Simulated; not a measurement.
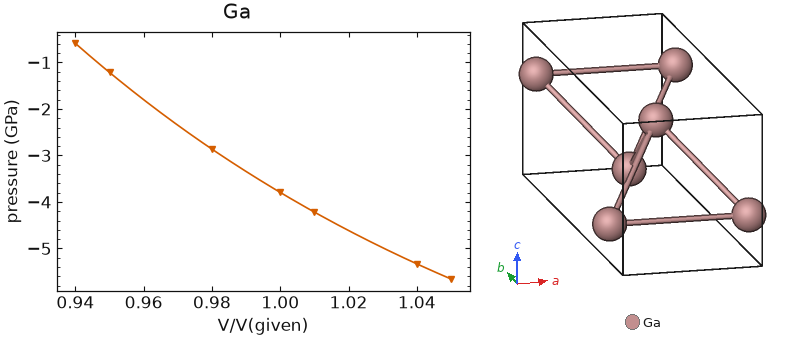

The figure shows the pressure against V/V(given) for Ga, space group Cmcm (No. 63). The conventional cell is drawn beside the plot.

Starting cell:
```
CELL_PARAMETERS angstrom
1.45000 -4.06500 0.00000
1.45000 4.06500 0.00000
0.00000 0.00000 3.17000
ATOMIC_POSITIONS crystal
Ga 0.86700 0.13300 0.25000
Ga 0.13300 0.86700 0.75000
```

How it was computed, with an electronic-structure code: periodic Kohn-Sham DFT of a crystal at fixed atoms, scaled to the stated factor times the given cell; pressure positive in compression. Level: LDA.

method all-electron PAW; relativity scalar; k mesh 12×12×10; occupations Fermi–Dirac; smearing width 0.08 eV; nucleus Gaussian.

V(given) is 18.68 Å³/atom.

From this curve and the settings, what does the calculation give for the largest field gradient Vzz at the same points?

The largest field gradient Vzz rises from −2.962 1e21 V/m² at V/V(given) 0.94 to −2.706 1e21 V/m² at 1.05.

```csv
V/V(given),largest field gradient Vzz (1e21 V/m²)
0.94,-2.962
0.95,-2.942
0.98,-2.878
1.00,-2.832
1.01,-2.808
1.04,-2.732
1.05,-2.706
```

Limits of the calculation: no gap: field gradients move with the k mesh; the volumes run don't bracket the minimum of the energy, so any equilibrium value is extrapolated; the atomic fractions, and in a volume scan the shape, are frozen while scaling, which makes layered, chain and framework solids too stiff.

Time and hardware: 7 timed runs behind this (inputs of 2 atoms) took 38 to 66 s of wall time each (median 44 s), on one thread of Arm Neoverse V2 or Intel Xeon Platinum 8488C (Sapphire Rapids). Launch command: `dft run input.yaml --threads 1 --pin off --max-ram 3072MiB --backend cpu --events-out ev --progress --plain --runs-dir out`. The hosts were shared with other jobs. The program was a development build.
